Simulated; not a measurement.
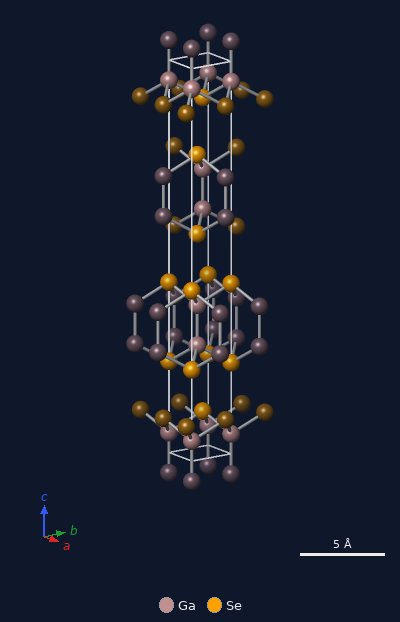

The input geometry (ball-and-stick view of the cell 3 times as large as that of the calculation, set on its symmetry axes, seen slightly off an axis; neighbours outside the cell are drawn fainter).

**Run report: GaSe, geometry relaxation**

- system: GaSe (4 atoms in the cell)
- method: DFT PBE+D3(BJ), scalar-relativistic, plane waves, PAW, no spin polarisation

The structure derives from a Materials Project entry.

**What the program printed**
```
basis.fft_grid_basis auto: the FFT boxes are laid along the combinations [[1, -1, 0], [0, 1, 0], [0, -1, 1]] of the cell's own vectors, 3.772, 8.228 and 3.772 Å long. The dense box has 27×60×27 points. Along the cell's own vectors, as sized, it would have 60×60×60, 4.94 times as many. Of the 6 symmetry operations that the crystal satisfies within crystal.symmetry.tolerance (time reversal apart; of a slab, those that keep its plane) the dense box along the cell's own vectors carries 6, and the one as laid loses 4 of those. basis.fft_grid_basis: typed keeps the cell's own vectors: state it where this run's energies or levels are differenced outside the engine with another run's, or held beside a run that keeps those vectors. Those combinations have planes normal to reciprocal vector 3, as the cell's own vectors have. Each planar average written beside output.write_density, output.write_potential has a row for each plane of the box: 27. The volumetric files lie along those combinations, not along the cell's own vectors: a cube or XSF file states them, and fields.json those of NumPy files.
Engine: dft, x86_64-unknown-linux-gnu
Pseudopotentials: kind: paw
Pseudopotential: Ga, paw, valence charge 13, recommended cutoff 420 eV (normal), Ga.paw
Pseudopotential: Se, paw, valence charge 16, recommended cutoff 420 eV (normal), Se.paw
Functional definition: PBE
  parameter kappa = 0.804
  parameter beta = 0.06672455060314922
  exchange = pbe_x(kappa = kappa, mu = beta*pi^2/3)
  correlation = pbe_c(beta = beta)
Crystal: 4 atoms, lattice volume = 97.791 Å³
Basis set: ecut = 420 eV, 1929 PW (Γ), FFT grids on a1−a2, a2, −a2+a3, exchange–correlation on 54×120×54 points (8 copies of the dense FFT grid, shifted against one another)
Bands: 35, of which v1, the nominal top of the filled ones, is band 29 counted from 1 (28 counted from 0)
Symmetry: 6 space group operations
Space group: R3m (ITA 160), of the structure as read, at distance tolerance 4.6e-5 Å
k-points: 85 of 729 (time reversal used)
Non-local potential: Ga, projectors of the file, l = 0: 2, l = 1: 2, l = 2: 3, l = 3: 1
Non-local potential: Se, projectors of the file, l = 0: 2, l = 1: 2, l = 2: 3, l = 3: 1
PAW form: soft (Blöchl's): semilocal exchange-correlation on the pseudo side does not see the compensation charge
PAW one-centre angular grid: Ga, 590 points (default); XC on 64 Gauss nodes
PAW one-centre angular grid: Se, 590 points (default); XC on 64 Gauss nodes
Initial density: superposition of atomic densities (neutral atoms: chi_scale 0, normalization atom), corrected by the library's trained network
Initial wavefunctions: pseudopotential atomic-orbital guess
Functional: x = pbe(κ = 0.804, μ = 0.2195149727645171), c = pbe(β = 0.06672455060314922)
SCF iter   1: F=—  HF=-18507.678742 eV  |F-HF|=—  |Δ(HF+E_count)|=         —  Δρ=1.57e-3  dr2=1.90e-3  ethr=1.77e-3  ⟨swp⟩=6.1  Hψ=11238  notcnv=0
preconditioner: auto → Resta (q_TF=auto, 2.501 Å⁻¹)  ε∞=3.5  [insulator: Δε(μ)=0.963 eV  Ē_g=14.602 eV  σ=0.020 eV  W_gap=1.00  n_scr=30 (ndim 8)  ℏωp=23.1 eV  f_vac=0.091  D(μ)=0.00/eV (n_scr^D=0)  ε∞_Penn≈3.5]
SCF iter   2: F=—  HF=-18507.677656 eV  |F-HF|=—  |Δ(HF+E_count)|=   1.09e-3  Δρ=8.77e-4  dr2=5.08e-4  ethr=3.27e-6  ⟨swp⟩=2.0  Hψ=6475  notcnv=0  defer=80
SCF iter   3: F=—  HF=-18507.677647 eV  |F-HF|=—  |Δ(HF+E_count)|=   8.46e-6  Δρ=4.16e-4  dr2=1.25e-4  ethr=8.76e-7  ⟨swp⟩=2.0  Hψ=4484  notcnv=0  defer=80
SCF iter   4: F=—  HF=-18507.677719 eV  |F-HF|=—  |Δ(HF+E_count)|=   7.12e-5  Δρ=1.17e-4  dr2=9.35e-6  ethr=2.16e-7  ⟨swp⟩=2.0  Hψ=3642  notcnv=0  defer=80
SCF iter   5: F=—  HF=-18507.677733 eV  |F-HF|=—  |Δ(HF+E_count)|=   1.43e-5  Δρ=3.18e-5  dr2=1.61e-6  ethr=1.61e-8  ⟨swp⟩=2.0  Hψ=5342  notcnv=0  defer=80
SCF iter   6: F=—  HF=-18507.677735 eV  |F-HF|=—  |Δ(HF+E_count)|=   1.70e-6  Δρ=1.69e-5  dr2=3.88e-7  ethr=2.78e-9  ⟨swp⟩=2.0  Hψ=5342  notcnv=0  defer=80
SCF iter   7: F=-18507.677735 eV  HF=-18507.677735 eV  |F-HF|=4.69e-8  |Δ(HF+E_count)|=   4.14e-7  Δρ=4.22e-6  dr2=2.39e-8  ethr=1.72e-10  ⟨swp⟩=11.4  Hψ=25140  notcnv=0
SCF 1 converged in 7 iterations: F = -18507.677735 eV  dr2 = 2.39e-8
  Residual-converged pass: ⟨swp⟩=1.0  Hψ=3316  notcnv=0  max |occ|·‖R‖ = 7.0e-9 eV (tolerance 1.0e-8 eV)  dr2=2.39e-8  dr2_onsite=2.34e-9  max |Δocc| = 1.5e-265
  greatest PAW one-centre occupation: 1.000 electrons in one spin orbital (limit 2), on the Se atom at site 2 (counted from 0), in its partial waves of l = 2
relax step   1: F+E_penalty+E_count = -18507.67773501 eV  Δ(F+E_penalty+E_count) = +0.000e0 eV  max|allowed force component| = 2.011e-4 eV/Å  Δτ_max = 0.0000 Å  P = -0.003 GPa  Ω = 97.791 Å³  (7 SCF iters, dr2 threshold 1.00e-7 eV, accepted)
Initial density: handed on by an earlier stage of this run
Initial wavefunctions: pseudopotential atomic-orbital guess (no wavefunctions were taken with the density)
iter 1 solved again at ethr=2.73e-7 eV; its pass at ethr=3.10e-3 eV (dr2=1.59e-4 eV) is discarded
SCF iter   1: F=—  HF=-18507.677728 eV  |F-HF|=—  |Δ(HF+E_count)|=         —  Δρ=4.17e-6  dr2=2.37e-8  ethr=2.73e-7  ⟨swp⟩=3.0  Hψ=18326  notcnv=0
eigensolver tolerance schedule: the retry pair's looser diagonalisation over-reported the residual by 6678.42 of it (diagonalisation noise at 1.43 of the residual, at the tolerance the schedule requests for it); recorded, not acted on — ethr = c·dr2/N_el stays at c = 1.0e-1
preconditioner: auto → Resta (q_TF=auto, 2.501 Å⁻¹)  ε∞=3.5  [insulator: Δε(μ)=0.965 eV  Ē_g=14.598 eV  σ=0.020 eV  W_gap=1.00  n_scr=30 (ndim 8)  ℏωp=23.1 eV  f_vac=0.086  D(μ)=0.00/eV (n_scr^D=0)  ε∞_Penn≈3.5]
SCF iter   2: F=—  HF=-18507.677735 eV  |F-HF|=—  |Δ(HF+E_count)|=   6.55e-6  Δρ=2.99e-6  dr2=1.23e-8  ethr=4.09e-11  ⟨swp⟩=3.0  Hψ=6486  notcnv=0
SCF iter   3: F=—  HF=-18507.677735 eV  |F-HF|=—  |Δ(HF+E_count)|=   2.78e-8  Δρ=1.77e-6  dr2=3.16e-9  ethr=2.12e-11  ⟨swp⟩=2.0  Hψ=5440  notcnv=0
SCF iter   4: F=—  HF=-18507.677735 eV  |F-HF|=—  |Δ(HF+E_count)|=   1.99e-9  Δρ=6.84e-7  dr2=4.71e-10  ethr=5.45e-12  ⟨swp⟩=2.0  Hψ=4590  notcnv=0
SCF iter   5: F=—  HF=-18507.677735 eV  |F-HF|=—  |Δ(HF+E_count)|=  1.09e-10  Δρ=4.25e-7  dr2=1.40e-10  ethr=1.00e-12  ⟨swp⟩=2.5  Hψ=4534  notcnv=0
SCF iter   6: F=-18507.677735 eV  HF=-18507.677735 eV  |F-HF|=3.64e-12  |Δ(HF+E_count)|=  9.09e-11  Δρ=6.01e-8  dr2=3.54e-12  ethr=1.00e-12  ⟨swp⟩=4.2  Hψ=15189  notcnv=0
SCF 2 converged in 6 iterations: F = -18507.677735 eV  dr2 = 3.54e-12
relax step   2: F+E_penalty+E_count = -18507.67773502 eV  Δ(F+E_penalty+E_count) = -9.986e-9 eV  max|allowed force component| = 1.654e-4 eV/Å  Δτ_max = 0.0000 Å  P = -0.003 GPa  Ω = 97.791 Å³  stress off target by 8.93e-3 GPa  SCF on the basis re-selected at this cell (its energy is not comparable with the rows above)  (6 SCF iters)
```

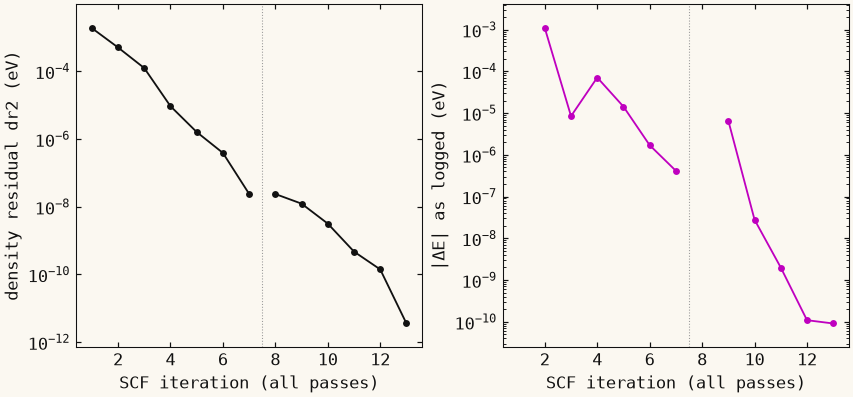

Convergence of the self-consistent field: density residual dr2 and size of the energy change against the SCF iteration. The dotted lines part the SCF passes of the relaxation: geometry steps, rejected trials and re-solves on a re-selected basis. The passes take 7 and 6 iterations.

```
basis re-selected at this cell: Δ(F+E_penalty+E_count) = -9.986e-9 eV, ΔP = +0.000 GPa vs the last step (what re-selecting the basis moved, of the pressure what is left beyond the Pulay correction that the steps carried, after the strain that the cell walked since its last selection, with what the two solves' SCF thresholds leave and, on support functions, any second-order correction that the steps lacked; it is no measure of the basis error at this ecutwfc). This SCF's stress stands 8.93e-3 GPa from its target on what of the cell is left free (relax.cell.stress_tol is 5.00e-2 GPa) and its largest allowed force component is 1.65e-4 eV/Å (relax.f_tol is 5.00e-3 eV/Å): within both
SCF converged after 6 iterations
Free energy (F): -18507.677735 eV
Harris-Foulkes:  -18507.677735 eV  (|F-HF|=3.64e-12)
Internal energy: -18507.677735 eV  (E = F + TS)
E sigma→0 (E₀):  -18507.677735 eV
Fermi energy:    7.854070 eV
--- Per-component energies (eV) ---
  E_band       = -928.995333
  E_kinetic    = 467.899564
  E_local      = -9348.668778  (includes V_loc(G=0)·N_el)
  E_nonlocal   = -342.309685
  E_hartree    = 4494.874087
  E_xc         = -346.415579
  E_vxc        = -311.980502  (∫ρ·V_xc dr)
  E_paw        = -7799.751821  (= ΣΔE_a)
  E_vpaw       = -383.682585  (= ΣTr[D̂ρ^β])
  E_aug_tail   = -0.001397  (compensation charges beyond the density's cutoff)
  E_ewald      = -5632.135636
  E_disp       = -1.168491  (pairwise vdW)
  E_smearing   = -0.000000  (= −TS)
  E_closure    = 0.000000  (closes the sum)
  Σ components = -18507.677735   (vs F -18507.677735, Δ=0.00e0)
--- Forces (eV/Å), atoms counted from 1 ---
  atom   1  Ga    -0.00000000     0.00000000     0.00010012
  atom   2  Ga    -0.00000000     0.00000000    -0.00008644
  atom   3  Se     0.00000000    -0.00000000    -0.00016537
  atom   4  Se     0.00000000    -0.00000000     0.00015166
  max |Σ_I F_I| component: 3.13e-8 eV/Å
--- Stress (GPa, compression-positive) ---
       -0.000560       0.000000       0.000000
        0.000000      -0.000560       0.000000
        0.000000       0.000000      -0.008927
  P = ⅓ Tr σ = -0.0033 GPa (-0.033 kbar)
--- Band table (eV; the first three rows and the last of 85) ---
  k-point 0: bands = ["-40.3348", "-40.3348", "-40.3348", "-40.3348", "-40.2956", "-40.2956", "-40.2943", "-40.2943", "-40.2816", "-40.2799", "-7.7682", "-7.6442", "-7.6442", "-7.5841", "-7.5841", "-7.5836", "-7.5836", "-7.4304", "-7.4304", "-7.4235", "-6.8452", "-6.3903", "0.2772", "3.7835", "5.7564", "6.0629", "6.0629", "6.0666", "6.0666", "9.2828", "9.6164", "11.3880", "11.3880", "12.7061", "12.7061"]
  k-point 1: bands = ["-40.3348", "-40.3348", "-40.3348", "-40.3347", "-40.2956", "-40.2956", "-40.2943", "-40.2943", "-40.2815", "-40.2798", "-7.7696", "-7.6783", "-7.6427", "-7.6173", "-7.5857", "-7.5805", "-7.5791", "-7.4573", "-7.4312", "-7.3843", "-6.6973", "-6.2684", "0.3681", "3.5511", "4.9303", "5.5473", "5.8406", "5.9059", "6.1678", "9.7489", "10.1891", "10.9912", "11.6083", "12.3897", "13.0727"]
  k-point 2: bands = ["-40.3348", "-40.3348", "-40.3345", "-40.3345", "-40.2957", "-40.2956", "-40.2944", "-40.2943", "-40.2814", "-40.2797", "-7.7867", "-7.7232", "-7.6814", "-7.6404", "-7.5914", "-7.5710", "-7.5663", "-7.4706", "-7.4335", "-7.3501", "-6.3194", "-5.9460", "0.5386", "2.7208", "3.6227", "5.0965", "5.4133", "5.4967", "6.2431", "9.4658", "9.8337", "11.6843", "11.9813", "12.0343", "13.8165"]
  k-point 84: bands = ["-40.3348", "-40.3348", "-40.3348", "-40.3347", "-40.2956", "-40.2956", "-40.2943", "-40.2943", "-40.2815", "-40.2798", "-7.7683", "-7.6734", "-7.6428", "-7.6236", "-7.5857", "-7.5805", "-7.5790", "-7.4621", "-7.4312", "-7.3856", "-6.5082", "-6.4745", "0.7392", "2.7049", "5.1281", "5.2126", "5.7354", "6.0223", "7.3135", "9.1451", "10.1385", "11.0954", "11.5238", "12.3841", "13.1819"]
--- Relaxed structure (1 steps of the walk, 1 accepted, 1 SCFs on fresh bases) ---
  F+E_penalty+E_count = -18507.67773502 eV   max|allowed force component| = 1.654e-4 eV/Å   (the final SCF, on the basis selected at the relaxed cell)
  cell:  # Å, volume = 97.7908 Å³
    - [1.8862493832939196, 1.089026589203511, 7.9343119166]
    - [-1.8862493832939196, 1.089026589203511, 7.9343119166]
    - [0.0, -2.1780531784070205, 7.9343119166]
  atoms:
    - { symbol: Ga, position: [0.9484836672, 0.9484836672, 0.9484836671999997] }
    - { symbol: Ga, position: [0.051139443199999995, 0.051139443199999995, 0.05113944319999999] }
    - { symbol: Se, position: [0.2324627217, 0.2324627217, 0.23246272169999993] }
    - { symbol: Se, position: [0.4339141678, 0.4339141678, 0.4339141677999998] }
```

**Trajectory as extended XYZ (Å, eV, eV/Å), 2 frames, from step=1 to step=2**
```
4
Lattice="1.8862 1.0890 7.9343 -1.8862 1.0890 7.9343 0.0000 -2.1781 7.9343" Properties=species:S:1:pos:R:3:forces:R:3 step=1 energy=-18507.67774 pressure_GPa=-0.00
Ga    0.0000    0.0000   22.5767    0.0000   0.0000   0.0001
Ga    0.0000    0.0000    1.2173    0.0000   0.0000  -0.0001
Se    0.0000    0.0000    5.5333    0.0000   0.0000  -0.0002
Se    0.0000    0.0000   10.3284    0.0000   0.0000   0.0001
4
Lattice="1.8862 1.0890 7.9343 -1.8862 1.0890 7.9343 0.0000 -2.1781 7.9343" Properties=species:S:1:pos:R:3:forces:R:3 step=2 energy=-18507.67774 pressure_GPa=-0.00
Ga    0.0000    0.0000   22.5767    0.0000   0.0000   0.0001
Ga    0.0000    0.0000    1.2173    0.0000   0.0000  -0.0001
Se    0.0000    0.0000    5.5333    0.0000   0.0000  -0.0002
Se    0.0000    0.0000   10.3284    0.0000   0.0000   0.0002
```

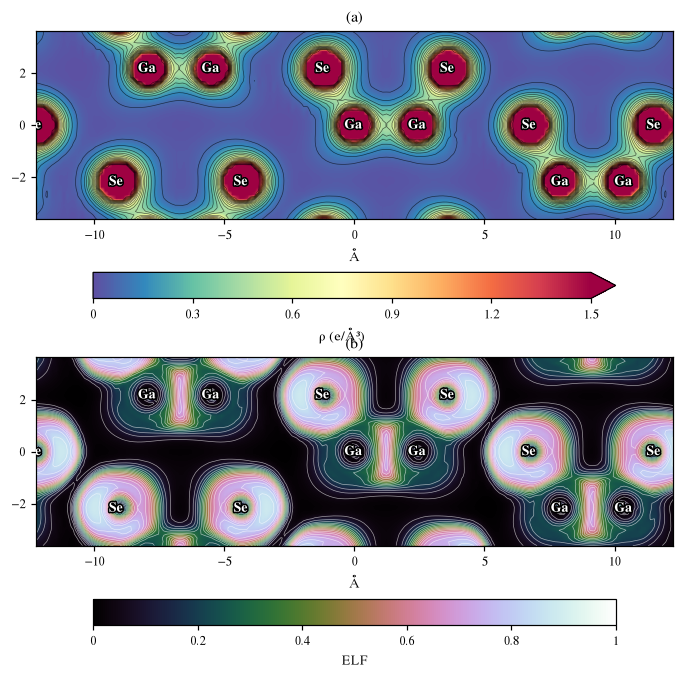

(a) valence pseudo-density; (b) electron localisation function on the (110) plane of the conventional cell. The plane passes through Ga and Se nuclei. Ga–Ga (2.44 Å): ρ is about 0.45 e/Å³ halfway; the ELF peaks at about 0.70 between the atoms. Ga–Se (2.47 Å): ρ is about 0.49 e/Å³ halfway; the ELF is about 0.70 at the midpoint. Away from the nuclei the density in this plane falls to 0.008 e/Å³ at its lowest. Core electrons are frozen (PAW), so the fields are smoothed inside the atomic spheres.

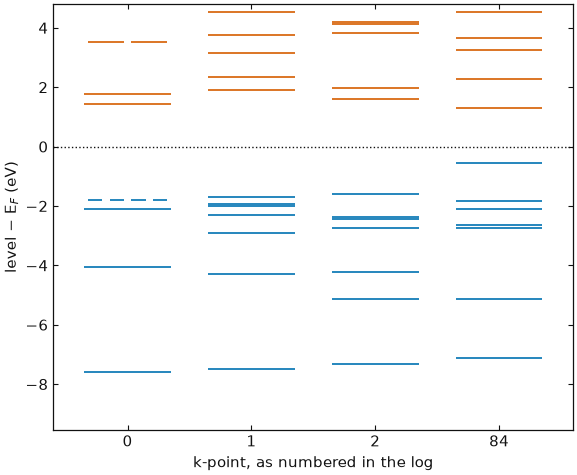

Kohn–Sham levels near the Fermi level (dotted) at the few k-points that the log prints; levels within 0.02 eV of each other stand side by side. Among these points the highest filled and lowest empty levels are 1.83 eV apart; the gap on the full mesh, 0.96 eV, has an edge at a point that isn't printed.

This output came from the following input.

**Input file**
```yaml
crystal:
  lattice:
    - [1.8862493833, 1.0890265892, 7.9343119166]
    - [-1.8862493833, 1.0890265892, 7.9343119166]
    - [0.0, -2.1780531784, 7.9343119166]
  atoms:
    - { symbol: Ga, position: [0.9484836672, 0.9484836672, 0.9484836672] }
    - { symbol: Ga, position: [0.0511394432, 0.0511394432, 0.0511394432] }
    - { symbol: Se, position: [0.2324627217, 0.2324627217, 0.2324627217] }
    - { symbol: Se, position: [0.4339141678, 0.4339141678, 0.4339141678] }
basis:
  ecutwfc: 420
kpoints:
  mp_grid: { grid: [9, 9, 9] }
hamiltonian:
  xc: pbe
  dispersion: d3bj
scf:
  occupations: { method: gaussian, width: 0.02 }
output:
  forces: true
  stress: true
  eigenvalues: true
  write_density: true
  write_potential: true
  elf: true
  volumetric_format: npy
relax:
  adjacent_minimum: "off"
  f_tol: 0.005
  max_steps: 80
  cell: { stress_tol: 0.05 }
```

Launch command:
```bash
dft run input.yaml --threads 2 --pin off --max-ram 5120MiB --backend cpu --events-out ev --progress --plain --runs-dir out
```

**Results in brief**

```csv
quantity,value
outcome,converged
space group (tolerance 0.01 Å),R3m (160)
electrons treated,58
free energy,−18507.6777 eV
Fermi energy,7.854 eV
gap on the k-point mesh,0.96 eV
pressure,0.00 GPa
final volume,97.79 Å³
largest force (length of the vector) at the end,under 0.001 eV/Å
final cell,"a = 8.228 Å, b = 8.228 Å, c = 8.228 Å, α = 26.51°, β = 26.51°, γ = 26.51°"
hardware,"2 threads of Intel Xeon @ 2.70GHz, 189 GiB of memory available, shared host"
wall time,47 s (CPU time 91 s)
peak memory,0.56 GiB
```
